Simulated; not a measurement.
Geometry relaxation of Lu7HfC4Cl8 (part 1 of 4)

- system: Lu7HfC4Cl8 (defect cell, 20 atoms in the cell)
- method: DFT PBE, scalar-relativistic, plane waves, PAW, spin-polarised

The structure derives from a Materials Project entry. It belongs to a series of runs on one base structure; here: Hf_Lu, charge +0, atoms relaxed at the host's cell. Figures and captions count atoms from 1; the log counts them from 0 in places.

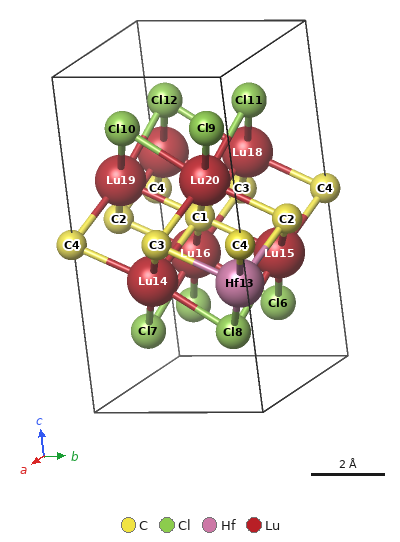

Fig. 1: The starting structure (ball-and-stick view of the cell of the calculation, seen slightly off an axis; atoms are numbered from 1 in the order of the input). An atom can appear more than once, as a periodic image.

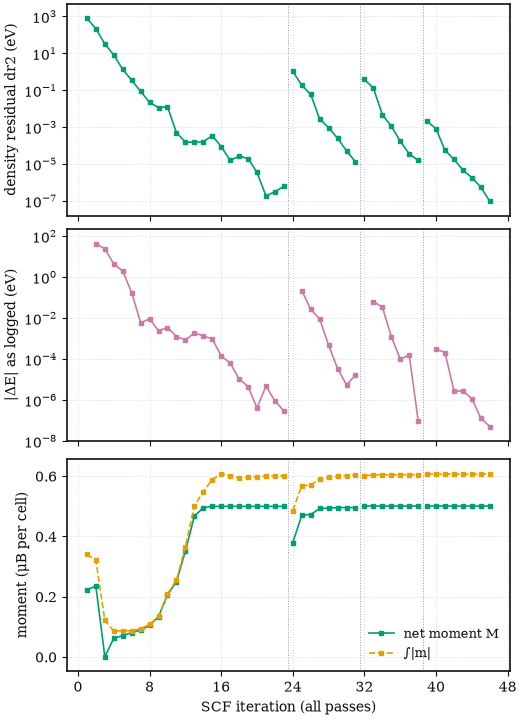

Fig. 2: Convergence of the self-consistent field: density residual dr2, size of the energy change and magnetic moment against the SCF iteration. The dotted lines part the SCF passes of the relaxation: geometry steps, rejected trials and re-solves on a re-selected basis. The passes take 23, 8, 7 and 8 iterations. The net moment goes from 0.2 to 0.5 μB per cell.

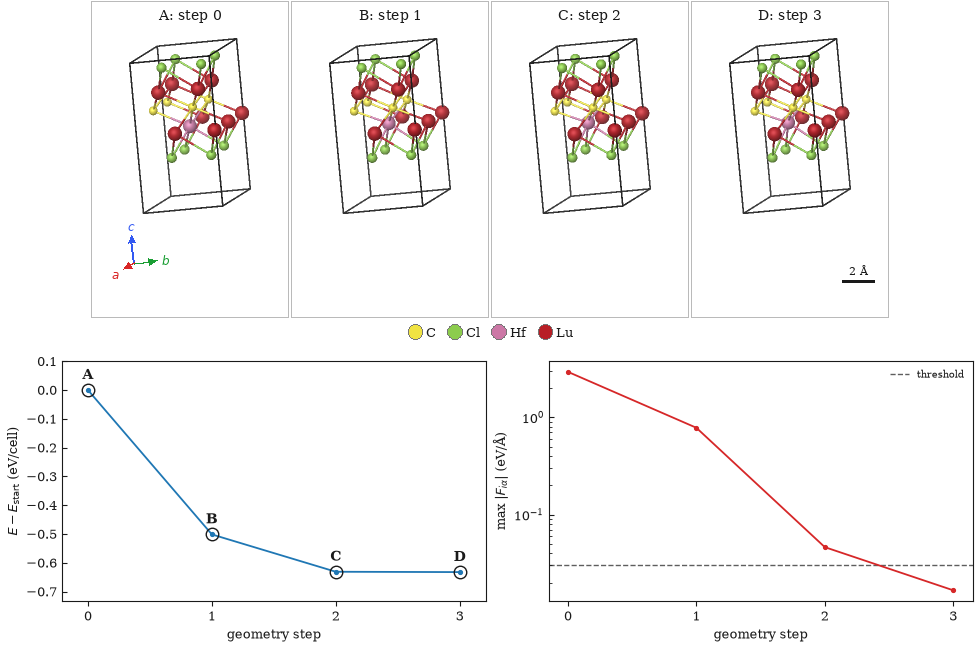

Fig. 3: Frames of the relaxation (ball-and-stick view of the cell of the calculation (origin shifted), seen slightly off an axis) above the curves, on which the letters mark them (the first geometry is step 0 here and step 1 in the log).

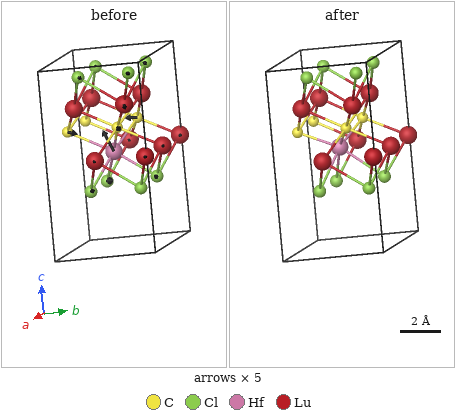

Fig. 4: Before (left) and after (right) the relaxation, at one scale (ball-and-stick view of the cell of the calculation (origin shifted), seen slightly off an axis). The black arrows give the displacements, magnified 5 times. Hf13 moves most: 0.25 Å. Largest moves by element: Hf 0.25 Å, C 0.13 Å, Cl 0.11 Å, Lu 0.06 Å. The cell stays as it was. Among the contacts that change: C3–Hf13 2.576 → 2.282 Å, Cl7–Hf13 2.531 → 2.725 Å, C2–Hf13 2.443 → 2.280 Å, C4–Hf13 2.424 → 2.281 Å. Among the angles that change: C4–Hf13–Cl8 174.6° → 165.5°, Cl7–Hf13–Cl8 87.6° → 78.7°, C2–Hf13–Cl6 174.0° → 165.5°. The energy falls by 0.632 eV per cell of the calculation in 3 geometry steps. Largest force component: 2.9 eV/Å at the start, 0.017 eV/Å at the end. (Atoms are counted from 1 in the order of the input.)

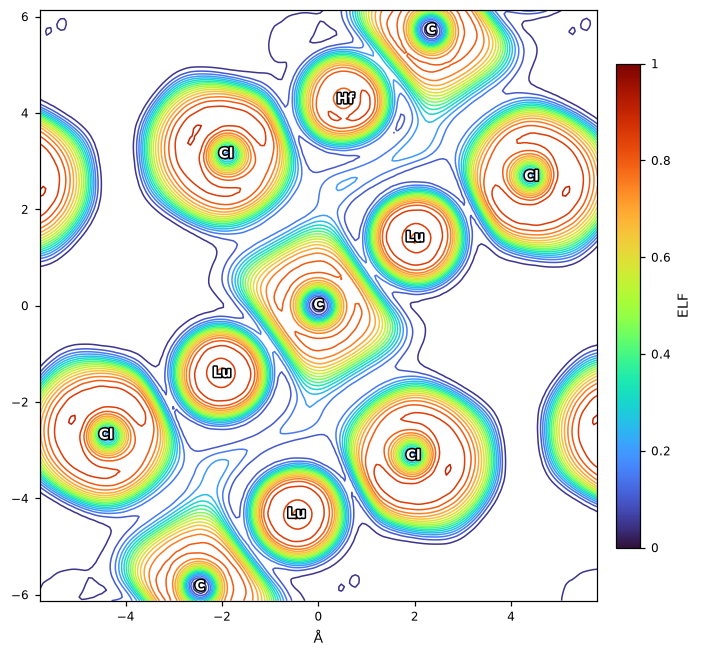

Fig. 5: ELF on the (11̄0) plane of the calculation cell. Hf–C (2.28 Å): the ELF is about 0.25 at the midpoint; no shared pair; the contact is polar. Lu–C (2.44 Å): the ELF is about 0.20 at the midpoint (a polar contact without a shared pair, in a metal). Lu–Cl (2.73 Å): the ELF is about 0.20 at the midpoint (no shared pair; the contact is polar). Hf–Cl (2.73 Å): the ELF is about 0.25 at the midpoint; no shared pair; the contact is polar. Lu–C (2.51 Å): the ELF is about 0.20 at the midpoint (a polar contact without a shared pair, in a metal). The strong features right at Hf and Lu lie inside the PAW spheres (semicore, d or f shells) and say nothing about bonding. In a PAW calculation such maps are meaningful between the atoms, not at the nuclei.

The input that produced these results follows, with the program's output.

The input:
```yaml
crystal:
  lattice:
    - [3.610958406, 6.2543634232, 1.2e-09]
    - [-3.610958406, 6.2543634232, 1.2e-09]
    - [0.0, 4.1695756136, 10.0431751847]
  atoms:
    - { symbol: C, position: [0.5, 0.5, 0.5] }
    - { symbol: C, position: [0.4991154096, 0.015707352, 0.4934186748], spin: 0.143 }
    - { symbol: C, position: [0.003586739, 0.4962218645, 0.4999920915], spin: 0.143 }
    - { symbol: C, position: [0.0012962793, -0.0086638431, 0.500253736], spin: 0.143 }
    - { symbol: Cl, position: [0.2673008001, 0.2673008001, 0.1980975997] }
    - { symbol: Cl, position: [0.2594454622, 0.7676829326, 0.2024692291], spin: 0.143 }
    - { symbol: Cl, position: [0.7731287561, 0.2572235647, 0.2045658111], spin: 0.143 }
    - { symbol: Cl, position: [0.7703365398, 0.7597720047, 0.2024013053], spin: 0.143 }
    - { symbol: Cl, position: [0.7326991999, 0.7326991999, 0.8019024003] }
    - { symbol: Cl, position: [0.7326991999, 0.2326991999, 0.8019024003] }
    - { symbol: Cl, position: [0.2326991999, 0.7326991999, 0.8019024003] }
    - { symbol: Cl, position: [0.2326991999, 0.2326991999, 0.8019024003] }
    - { symbol: Hf, position: [0.8730002921, 0.8908260034, 0.3640662536], spin: 0.143 }
    - { symbol: Lu, position: [0.8763070527, 0.3763070527, 0.3710788419] }
    - { symbol: Lu, position: [0.3763070527, 0.8763070527, 0.3710788419] }
    - { symbol: Lu, position: [0.3763070527, 0.3763070527, 0.3710788419] }
    - { symbol: Lu, position: [0.1236929473, 0.1236929473, 0.6289211581] }
    - { symbol: Lu, position: [0.1236929473, 0.6236929473, 0.6289211581] }
    - { symbol: Lu, position: [0.6236929473, 0.1236929473, 0.6289211581] }
    - { symbol: Lu, position: [0.6236929473, 0.6236929473, 0.6289211581] }
  host:
    lattice:
      - [1.805479203, 1.042393902, 10.0431751841]
      - [-1.805479203, 1.042393902, 10.0431751841]
      - [0.0, -2.0847878096, 10.0431751835]
    atoms:
      - { symbol: C, position: [0.5, 0.5, 0.5] }
      - { symbol: Cl, position: [0.7326991999, 0.7326991999, 0.7326991999] }
      - { symbol: Cl, position: [0.2673008001, 0.2673008001, 0.2673008001] }
      - { symbol: Lu, position: [0.1236929473, 0.1236929473, 0.1236929473] }
      - { symbol: Lu, position: [0.8763070527, 0.8763070527, 0.8763070527] }
basis:
  ecutwfc: 420
  xc_grid: 2
kpoints:
  mp_grid: { grid: [2, 2, 2], shift: [0.0, 0.0, 0.0] }
hamiltonian:
  xc: pbe
scf:
  occupations: { method: gaussian, width: 0.02 }
  lower_state_search: "off"
output:
  forces: true
  stress: false
  eigenvalues: true
  populations: true
  charged_corrections: { defect_position: [0.87630705, 0.87630705, 0.37107884] }
  write_density: true
  write_potential: true
  elf: true
  volumetric_format: npy
magnetization:
  spin_polarized: true
relax:
  adjacent_minimum: "off"
  f_tol: 0.03
  max_steps: 40
```

Run as:
```bash
dft run input.yaml --threads 8 --pin off --max-ram 14336MiB --backend cpu --events-out ev --progress --plain --runs-dir out
```

Output:
```
Lu: projections on atomic orbitals take those of the free atom [Kr 4d10] 4f14 5s2 5p6 5d1 6s2, of charge +0.00 (hamiltonian.pseudopotentials.projection_atoms); the dataset's partial waves leave at most 5.1e-5 of an orbital's norm unspanned inside its sphere
Engine: dft, x86_64-unknown-linux-gnu
Pseudopotentials: kind: paw
Pseudopotential: C, paw, valence charge 4, recommended cutoff 420 eV (normal), C.paw
Pseudopotential: Cl, paw, valence charge 7, recommended cutoff 420 eV (normal), Cl.paw
Pseudopotential: Hf, paw, valence charge 26, recommended cutoff 420 eV (normal), Hf.paw
Pseudopotential: Lu, paw, valence charge 25, recommended cutoff 420 eV (normal), Lu.paw
Functional definition: PBE
  parameter kappa = 0.804
  parameter beta = 0.06672455060314922
  exchange = pbe_x(kappa = kappa, mu = beta*pi^2/3)
  correlation = pbe_c(beta = beta)
Crystal: 20 atoms, lattice volume = 453.635 Å³
Basis set: ecut = 420 eV, 8829 PW (Γ), exchange–correlation on 100×100×150 points (8 copies of the dense FFT grid, shifted against one another)
Bands: 165, of which v1, the nominal top of the filled ones, is band 137 counted from 1 (136 counted from 0)
Symmetry: 1 space group operations
Space group: P1 (ITA 1), of the structure as read, at distance tolerance 7.7e-5 Å
Magnetic group: BNS 1.1 (UNI 1), of the structure as read, at distance tolerance 7.7e-5 Å
k-points: 8
Non-local potential: C, projectors of the file, l = 0: 2, l = 1: 2, l = 2: 1
Non-local potential: Cl, projectors of the file, l = 0: 2, l = 1: 2, l = 2: 2
Non-local potential: Hf, projectors of the file, l = 0: 3, l = 1: 2, l = 2: 2, l = 3: 3
Non-local potential: Lu, projectors of the file, l = 0: 3, l = 1: 2, l = 2: 2, l = 3: 3
PAW form: soft (Blöchl's): semilocal exchange-correlation on the pseudo side does not see the compensation charge
PAW one-centre angular grid: C, 110 points (default); XC on 64 Gauss nodes
PAW one-centre angular grid: Cl, 110 points (default); XC on 64 Gauss nodes
PAW one-centre angular grid: Hf, 590 points (default); XC on 64 Gauss nodes
PAW one-centre angular grid: Lu, 590 points (default); XC on 64 Gauss nodes
Initial density: superposition of atomic densities (chi_scale 0.1, normalization cell, long waves of neutral atoms (reshape's long-wave potential 2.64 eV rms, cloud 2.89 Å wide))
Starting moments: Σ|m| = 1.001 μB on 7 of 20 sites
Initial wavefunctions: pseudopotential atomic-orbital guess
Functional: x = pbe(κ = 0.804, μ = 0.2195149727645171), c = pbe(β = 0.06672455060314922)
```

The PBE relaxation behind this (20 atoms in its input) took 64 s of wall time on 8 threads of Intel Xeon Platinum 8488C (Sapphire Rapids), with a peak memory of 3 GiB. The machine was shared with other jobs. The program was a development build.
